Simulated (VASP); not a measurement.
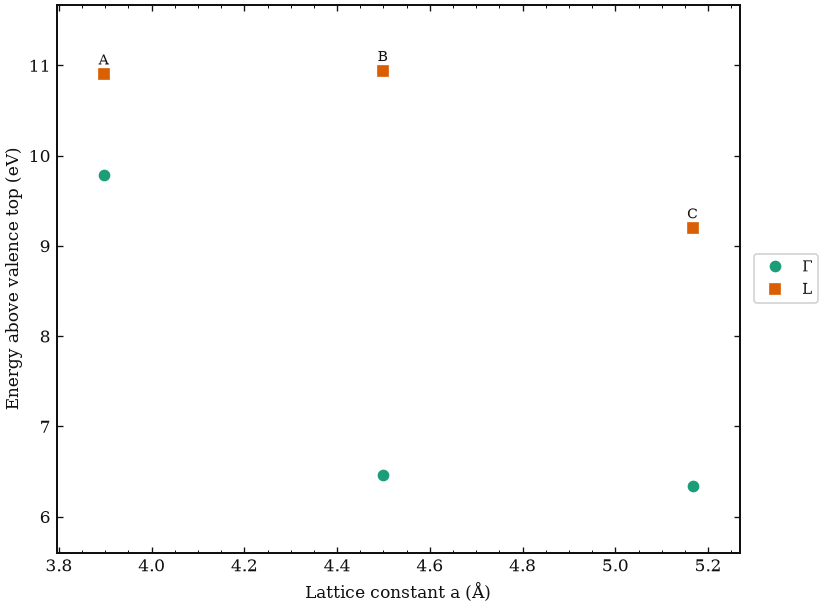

Lowest conduction level at each named k point, counted from the valence-band top at Γ, for three rocksalt crystals against the lattice constant, each in the cell that this method relaxed. All by VASP with LDA, without spin-orbit coupling, no moments; potentials: VASP PAW LDA potentials, release 64 (Li_sv, F); VASP PAW LDA potentials, release 64 (Na_pv, F); VASP PAW LDA potentials, release 64 (K_sv, F).

**Which letter is which compound? They are LiF, NaF and KF.**

A is LiF; B is NaF; C is KF.

**How does the value at Γ change from Li to K?**

LiF 9.79, NaF 6.46 and KF 6.34 eV: it falls at each step to the heavier element.

**With the valence top at Γ, which of these have their lowest conduction level there too?**

LiF, NaF and KF (direct among these points).

```
compound  a (Å)    k mesh  Γ (eV)  L (eV)
     LiF  3.896  12×12×12    9.79   10.90
     NaF  4.498  10×10×10    6.46   10.94
      KF  5.167  10×10×10    6.34    9.19
```

LDA, GGA and most meta-GGA functionals understate gaps.

Timing: 3 timed runs behind this (LDA cell relaxation; inputs of 2 atoms) took 15 to 31 s of wall time each, on one MPI rank of various AMD EPYC and Intel Xeon processors. Launch command: `mpirun -np 1 vasp_std > vasp.out`. The hosts were shared with other jobs, which can slow a run.
